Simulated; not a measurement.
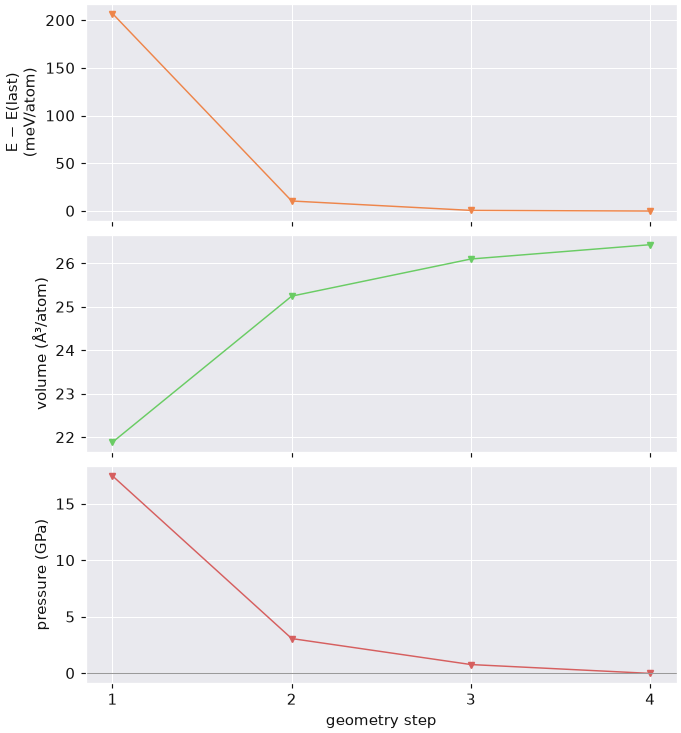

History of a geometry optimisation. The run: InP (F-43m, 2 atoms in the cell), by DFT PBE, scalar-relativistic, plane waves, PAW; cutoff 420 eV, 6×6×6 k-mesh, Gaussian smearing of 0.1 eV. Atoms and cell relax. A closing SCF on a freshly chosen basis isn't drawn.

The optimisation met its thresholds at geometry 4, counting the start as the first. The energy fell by about 210 meV/atom from the first step to the last. All forces vanish by symmetry, so only the cell moves. The volume grows from 21.9 to 26.4 Å³ per atom (+21 %), as the pressure goes from 17 GPa to about 0 GPa.

The PBE cell relaxation behind this needed 5.6 s of wall time on one thread of Intel Xeon Platinum 8581C (Emerald Rapids). Shared host; development build.
